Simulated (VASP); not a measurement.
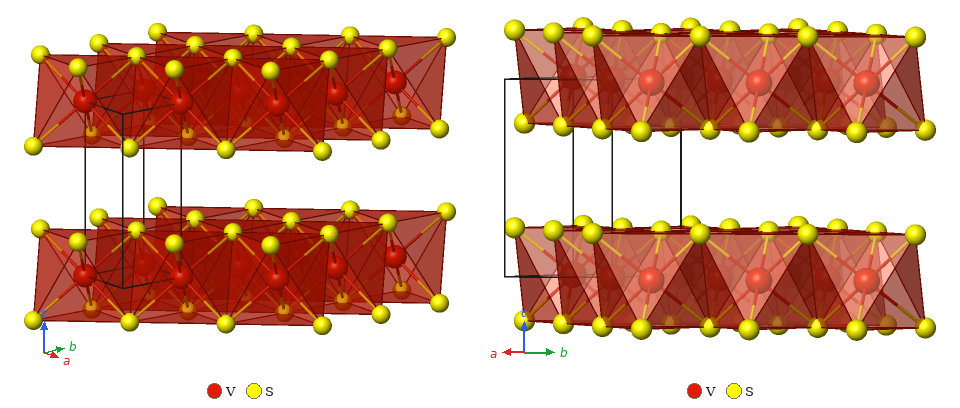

Polyhedra are drawn about V (bonds: S–V below 2.7 Å); other atoms are plain spheres. Two views of the same piece.

System VS₂ (space group P-3m1, No. 164); source of the atomic positions: a cell listed in the Materials Project, as set up for an electronic-structure calculation.

Question: What figure surrounds each V atom, and what does it share with the other drawn polyhedra?

Answer: V: VS6 octahedron, sharing edges with six neighbours.

Question: What is the connectivity of the polyhedra: isolated, groups, chains, layers or framework?

Answer: They form layers of edge-sharing octahedra parallel to (001).

Question: How far apart are the centres of linked polyhedra?

Answer: Centre to centre across a shared edge: 3.27 Å.

Time and hardware: the PBE single point behind this (3 atoms in its input) needed 1.8 min of wall time on one MPI rank of Intel Xeon Platinum 8488C (Sapphire Rapids). The host was shared with other jobs, which can slow a run.
